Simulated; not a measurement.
## Run report: Si$_{3}$C$_{3}$O, geometry relaxation (part 4 of 4)

The same run, continued: Si$_{3}$C$_{3}$O (slab, 7 atoms in the cell); DFT PBE, scalar-relativistic, plane waves, PAW, PAW set soft_1, spin-polarised; cutoff 420 eV, 9×9×1 k-mesh, Gaussian smearing of 0.05 eV, collinear spins. The structure derives from an entry of the Crystallography Open Database. The input holds or restrains some coordinates.

Geometry of the input (Å; fractional positions):
```
3.0967  0.0000  0.0000
-1.5484  2.6819  0.0000
0.0000  0.0000  21.1136
C  0.0000  0.0000  0.1895
Si 0.3333  0.6667  0.2194
C  0.3333  0.6667  0.3092
Si 0.6667  0.3333  0.3369
C  0.6667  0.3333  0.4308
Si 0.0000  0.0000  0.4553
O  -0.0000  0.1667  0.5304
```

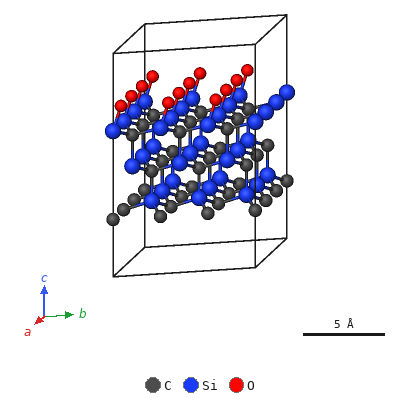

Figure 1. The geometry at step 3 of the log (ball-and-stick view of the 3 × 3 repeat of the cell, with the vacuum cut short, seen slightly off an axis).

**Trajectory as extended XYZ (Å, eV, eV/Å), 4 frames, from step=1 to step=4**
```
7
Lattice="3.0967 0.0000 0.0000 -1.5484 2.6819 0.0000 0.0000 0.0000 21.1136" Properties=species:S:1:pos:R:3:forces:R:3 step=1 energy=-3224.27817
C     0.0000    0.0000    4.0000    0.0034  -0.0003   2.4122
Si    0.0000    1.7879    4.6321    0.0120  -0.0028  -2.9485
C     0.0000    1.7879    6.5285    0.0015   0.0202  -0.0843
Si    1.5484    0.8940    7.1126    0.0287  -0.0172   1.2818
C     1.5484    0.8940    9.0950   -0.2187   0.1032  -2.4224
Si    0.0000    0.0000    9.6136    0.0119   0.2958   2.1467
O    -0.2581    0.4470   11.1993    0.1608  -0.3989  -0.3827
7
Lattice="3.0967 0.0000 0.0000 -1.5484 2.6819 0.0000 0.0000 0.0000 21.1136" Properties=species:S:1:pos:R:3:forces:R:3 step=2 energy=-3224.28012
C     0.0000    0.0000    4.0000    0.0036  -0.0004   2.4071
Si    0.0000    1.7879    4.6321    0.0122  -0.0029  -2.9476
C     0.0000    1.7879    6.5285    0.0011   0.0207  -0.0826
Si    1.5484    0.8940    7.1126    0.0317  -0.0198   1.2844
C     1.5484    0.8940    9.0950   -0.2179   0.1029  -2.4343
Si    0.0000    0.0000    9.6136    0.0354   0.2626   2.0357
O    -0.2581    0.4470   11.1933    0.1339  -0.3630  -0.2626
7
Lattice="3.0967 0.0000 0.0000 -1.5484 2.6819 0.0000 0.0000 0.0000 21.1136" Properties=species:S:1:pos:R:3:forces:R:3 step=3 energy=-3224.28180
C     0.0000    0.0000    4.0000    0.0043  -0.0009   2.4040
Si    0.0000    1.7879    4.6321    0.0123  -0.0031  -2.9441
C     0.0000    1.7879    6.5285    0.0000   0.0221  -0.0847
Si    1.5484    0.8940    7.1126    0.0384  -0.0254   1.2897
C     1.5484    0.8940    9.0950   -0.2179   0.1026  -2.4572
Si    0.0000    0.0000    9.6136    0.0899   0.1861   1.7843
O    -0.2581    0.4470   11.1802    0.0731  -0.2814   0.0085
7
Lattice="3.0967 0.0000 0.0000 -1.5484 2.6819 0.0000 0.0000 0.0000 21.1136" Properties=species:S:1:pos:R:3:forces:R:3 step=4 energy=-3224.28180
C     0.0000    0.0000    4.0000    0.0043  -0.0009   2.4029
Si    0.0000    1.7879    4.6321    0.0124  -0.0031  -2.9441
C     0.0000    1.7879    6.5285    0.0000   0.0221  -0.0836
Si    1.5484    0.8940    7.1126    0.0384  -0.0254   1.2895
C     1.5484    0.8940    9.0950   -0.2181   0.1026  -2.4571
Si    0.0000    0.0000    9.6136    0.0898   0.1863   1.7846
O    -0.2581    0.4470   11.1802    0.0732  -0.2815   0.0080
```

**Key numbers**

| quantity | value |
| --- | --- |
| outcome | converged under the restraints of the input |
| electrons treated | 30 |
| free energy | −3224.2818 eV |
| work function, top face | 9.14 eV |
| work function, bottom face | 5.79 eV |
| Fermi energy | −0.861 eV |
| gap on the k-point mesh | none (metallic) |
| net moment of the cell | −0.03 μB |
| integrated absolute moment | 1.92 μB |
| final volume | 175.35 Å³ |
| work function (upper face) | 9.14 eV |
| largest force (length of the vector) at the end, held atoms and coordinates included | 2.944 eV/Å |
| hardware | 1 thread of Arm Neoverse V2, 24 GiB of memory available, shared host |
| wall time | 3 min |
| peak memory | 0.57 GiB |

**Remarks**

Warnings of the run: the exchange-correlation potential is rough where the density is thin.
